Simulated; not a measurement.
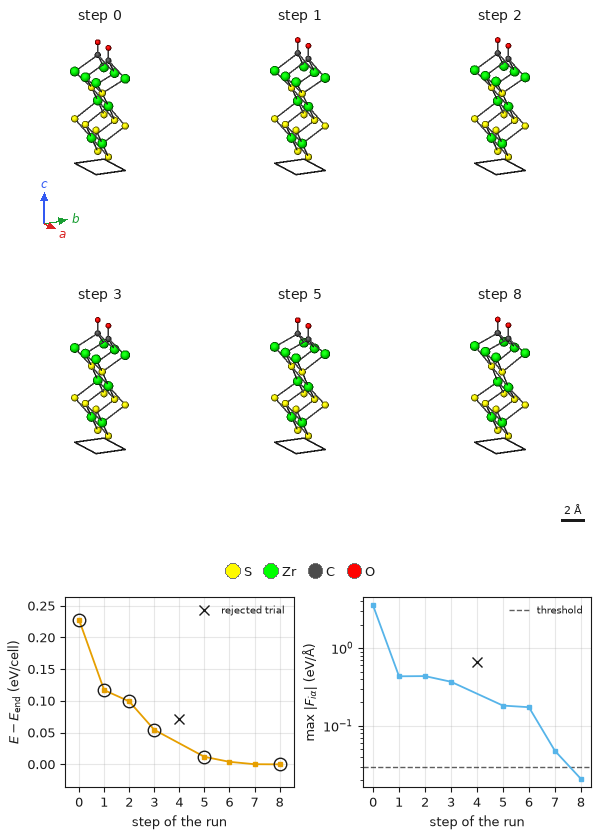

Frames of a constrained relaxation of a slab of composition Zr3CS3O (cut from the Fm-3m phase), marked on the history of the run. Style: ball-and-stick. Shown: the 2 × 1 repeat of the cell, outlined in the plane, without the vacuum, slightly off an axis.

Case: CO put at a hollow Zr-Zr-Zr site. The slab is the (1 1 1) face of ZrS with CO on it. 3 atoms are held fixed.

These are results of DFT PBE, scalar-relativistic, plane waves, PAW, not measurements.

Input
```yaml
crystal:
  lattice:
    - [3.6971220906, 0.0, 0.0]
    - [-1.8485610453, 3.2018016514, 0.0]
    - [0.0, 0.0, 27.6967188657]
  atoms:
    - { symbol: S, position: [0.3333333333, 0.6666666667, 0.3068955583] }
    - { symbol: Zr, position: [0.6666666667, 0.3333333333, 0.3613909583] }
    - { symbol: S, position: [0.0, 0.0, 0.4158863583] }
    - { symbol: Zr, position: [0.3333333333, 0.6666666667, 0.4728416352] }
    - { symbol: S, position: [0.6666666667, 0.3333333333, 0.525971722] }
    - { symbol: Zr, position: [0.0, 0.0, 0.5702799097] }
    - { symbol: C, position: [0.3333333333, 0.6666666667, 0.6215495207] }
    - { symbol: O, position: [0.3333333333, 0.6666666667, 0.6630706844] }
basis:
  ecutwfc: 420
kpoints:
  mp_grid: { grid: [9, 9, 1] }
hamiltonian:
  xc: pbe
scf:
  occupations: { method: gaussian, width: 0.1 }
output:
  forces: true
  eigenvalues: true
relax:
  adjacent_minimum: "off"
  f_tol: 0.03
  max_steps: 70
  constraints: [{ sites: [0, 1, 2] }]
efield:
  axis: 3
  dipole_correction: true
  ramp_width: 0.04
```

Run as
```bash
dft run input.yaml --threads 2 --pin off --max-ram 5120MiB --backend cpu --events-out ev --progress --plain --runs-dir out
```

Question: Describe the path.

Answer: The atom that moves furthest is Zr6 (0.41 Å along the normal (+c)). By element the largest moves are Zr 0.41 Å, O 0.15 Å, C 0.09 Å, S 0.02 Å. The lattice vectors keep their values. Near-neighbour distances that change, for instance: Zr4–Zr6 3.441 → 3.938 Å, S5–Zr6 2.462 → 2.680 Å, Zr6–C7 2.564 → 2.399 Å, Zr4–S5 2.593 → 2.722 Å. Among the angles between lasting bonds that change: S5–Zr6–S5 97.3° → 87.2°, Zr6–S5–Zr6 97.3° → 87.2°, C7–Zr6–C7 92.3° → 100.8°. Over 7 accepted moves (8 points after the start) the energy falls by 0.228 eV per cell of the calculation. The largest force component goes from 3.5 to 0.021 eV/Å. The line search rejected the trial step at point 4 of the run, counted from 0. The run took 71 s on 2 threads of Arm Neoverse V2, with other jobs on the host, peak memory 0.59 GiB. From step 0 to 1: O8 moves most (0.19 Å), energy −0.111 eV per cell of the calculation. From step 1 to 2: Zr6 moves most (0.05 Å), energy −17.8 meV per cell of the calculation. From step 2 to 3: Zr6 moves most (0.11 Å), energy −44.8 meV per cell of the calculation. From step 3 to 5: Zr6 moves most (0.09 Å), energy −42.6 meV per cell of the calculation. From step 5 to 8: Zr6 moves most (0.08 Å), energy −11.9 meV per cell of the calculation.

```tsv
step	E − E(0), meV/atom	largest force component, eV/Å	note
0	0.00	3.5318	
1	-13.84	0.4339	
2	-16.06	0.4364	
3	-21.66	0.3693	
4	-19.55	0.6670	rejected
5	-26.99	0.1824	
6	-27.97	0.1739	
7	-28.44	0.0479	
8	-28.47	0.0209
```

Limits of the set-up: the periodic images lie only 3.7 Å apart, so the values are limited by the cell's size.
